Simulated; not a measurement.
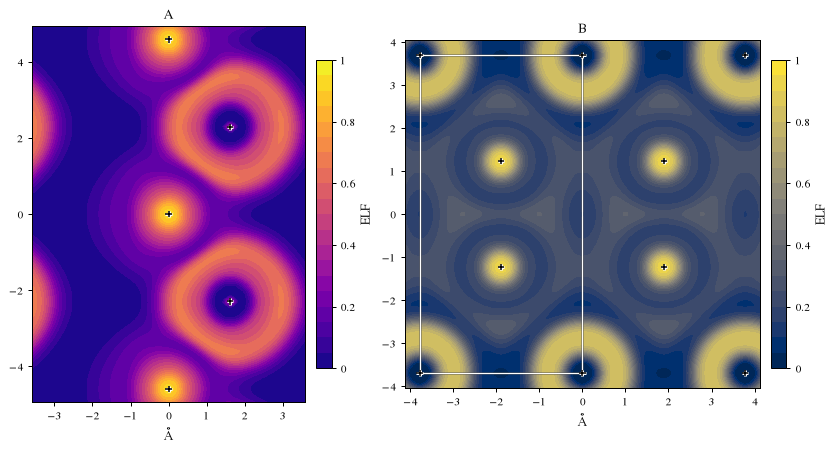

The electron localisation function of 2 systems, each on a plane through atoms (crosses mark nuclei in the plane).

The calculation used DFT PBEsol, scalar-relativistic, plane waves, PAW.

System 1: CdTe, the (101) plane of the conventional cell. Space group F-43m.

```
Cd Te
1.0
     6.48934    0.00000    0.00000
     0.00000    0.00000   -6.48934
     0.00000    6.48934    0.00000
Cd Te
4 4
Direct
  0.50000 0.50000 0.00000
  0.00000 0.50000 0.50000
  0.00000 0.00000 0.00000
  0.50000 0.00000 0.50000
  0.25000 0.75000 0.25000
  0.75000 0.75000 0.75000
  0.75000 0.25000 0.25000
  0.25000 0.25000 0.75000
```

System 2: LaCu₂, the (110) plane of the conventional cell. Space group P6/mmm; computed without spin polarisation.

```
CELL_PARAMETERS angstrom
4.26251 0.00000 0.00000
-2.13125 3.69144 0.00000
0.00000 0.00000 3.78224
ATOMIC_POSITIONS crystal
La 0.00000 0.00000 0.00000
Cu 0.33333 0.66667 0.50000
Cu 0.66667 0.33333 0.50000
```

**Match each panel to its system.**

Panel A is system 1, CdTe: the plane holds Cd and Te. Cd–Te (2.81 Å): the ELF is about 0.50 at the midpoint. Panel B is system 2, LaCu₂: the plane holds La and Cu. Cu–Cu (2.46 Å): the ELF is about 0.25 at the midpoint; no shared electron pair shows on this line.

Run times: of two timed runs behind this (PBEsol cell relaxation; inputs of 2 to 3 atoms), the shorter needed 31 s of wall time and the longer 68 s, on one thread of AMD EPYC 7R13 (Zen 3) or Arm Neoverse V1. Launch command: `dft run input.yaml --threads 1 --pin off --max-ram 2560MiB --backend cpu --events-out ev --progress --plain --runs-dir out`. The hosts were shared, so the times are rough. The program was a development build.
